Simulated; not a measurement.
## Electronic structure of PtCS$_{2}$O (slab) in real space

```xyz
5
Lattice="3.5415 0.0000 0.0000 -1.7708 3.0671 0.0000 0.0000 0.0000 21.4335" Properties=species:S:1:pos:R:3 pbc="T T T"
S     1.7708    1.0223    3.9999
Pt    0.0000    0.0000    5.2418
S     0.0000    2.0447    6.4834
O     1.7708    1.0223    9.6835
C     1.7708    1.0223   10.8336
```

Not relaxed (largest force 1.5 eV/Å); PAW files of the earlier set (soft_1).

Level of theory: DFT PBE+D3(BJ), scalar-relativistic, plane waves, PAW.

The density is the valence pseudo-density of a PAW calculation; it isn't the true density close to the nuclei.

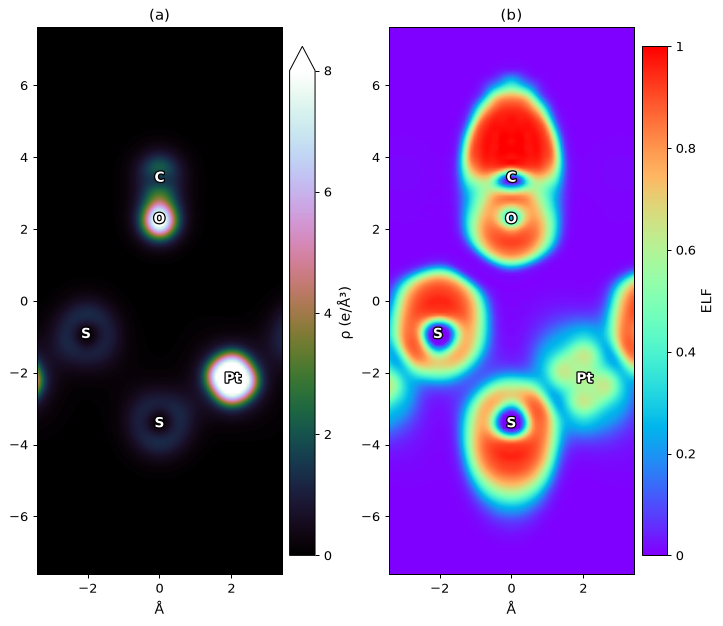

Figure 1. (a) valence charge density (pseudo); (b) ELF on the (110) plane of the calculation cell, a cut from vacuum to vacuum.

Q: What does the map show?

A:
- Atoms in the plane: S, Pt, O and C.
- C–O (1.15 Å): ρ at the midpoint is about 4 e/Å³; the ELF peaks at about 0.85 between the atoms (inside overlapping PAW spheres, so only a guide) (a short, multiple covalent bond).
- Pt–S (2.39 Å): ρ is about 0.67 e/Å³ halfway; the ELF peaks at about 0.90 in the valence shell of S, 0.8 Å from its nucleus, and is about 0.45 at the midpoint.
- The density dies away to nearly zero in the vacuum.
- The ELF also peaks beside O, away from the bonds: lone-pair regions.
- The features right at Pt lie inside the PAW spheres, where the map follows smoothed inner orbitals and isn't to be read closely.

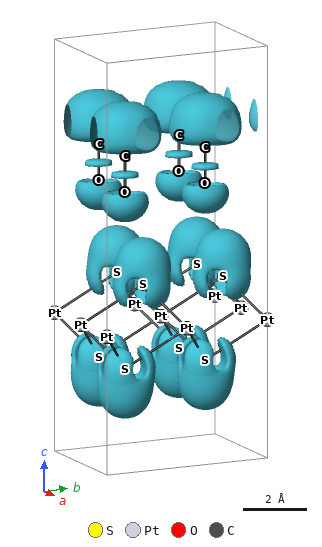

Figure 2. Isosurface of the ELF at 0.8 (cyan), seen slightly off an axis. Only the valence region is drawn (cores and ρ < 0.01 e/Å³ removed). Sticks mark near contacts.

Q: Describe the localisation domains.

A: The surface consists of one region between bonded C–O atoms (shared pairs), one lobe on C, pointing away from the bonds (lone pairs), one lobe on O, pointing away from the bonds (lone pairs, which may merge into one lobe) and two regions wrapped around S (the valence shell of each), counted in one cell of 5 atoms. Counts are for one cell; the picture repeats the cell along the surface.

Q: Metal or insulator at this level of theory?

A: It is gapped, with a Kohn–Sham gap of 1.8 eV at the computed k-points, an upper bound to the gap of this method.

The PBE+D3(BJ) single point behind this (5 atoms in its input) took 6.4 s of wall time on one thread of Intel Xeon 6975P-C (Granite Rapids), with a peak memory of 0.44 GiB. Launch command: `dft run input.yaml --threads 1 --pin off --max-ram 3072MiB --backend cpu --events-out ev --progress --plain --runs-dir out`. The host was shared with other jobs. The program was a development build.
